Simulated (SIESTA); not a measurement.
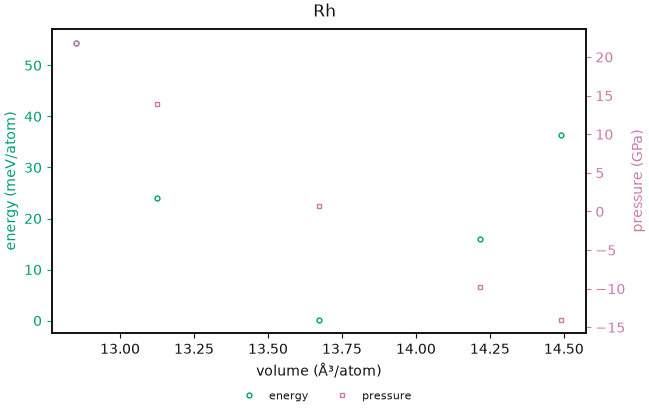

The picture above shows the energy and pressure against volume for Rh, space group Fm-3m (No. 225).

Cell as given: a = 2.684 Å, b = 2.684 Å, c = 2.684 Å, α = 60.00°, β = 60.00°, γ = 60.00°; 1 atom.

Method: DFT in numerical atomic orbitals with pseudopotentials, no spin polarisation; energies at scaled volumes of the given cell, shape and fractions fixed, counted from the fit's minimum, third-order Birch-Murnaghan fit (SIESTA 5.4.2). Level: PBEsol.

- k mesh: 12×12×12
- occupations: Fermi–Dirac
- smearing width: 0.05 eV
- potentials: PseudoDojo 0.4 standard, converted to PSML, two zetas on semicore shells
- program settings: basis DZP, mesh cutoff 800 Ry

The points at volume 13.40 Å³/atom and 13.94 Å³/atom are left out of the plot. What values does the calculation give there?

| volume (Å³/atom) | energy (meV/atom) | pressure (GPa) |
| --- | --- | --- |
| 13.40 | 6.61 | 6.80 |
| 13.94 | 3.54 | −4.50 |

Caveats: mulliken charges mean little with such far-reaching orbitals.

Time and hardware: a run of the PBEsol equation of state behind this took 3.6 min on one thread of Arm Neoverse V2. The host was shared, so the time is rough.
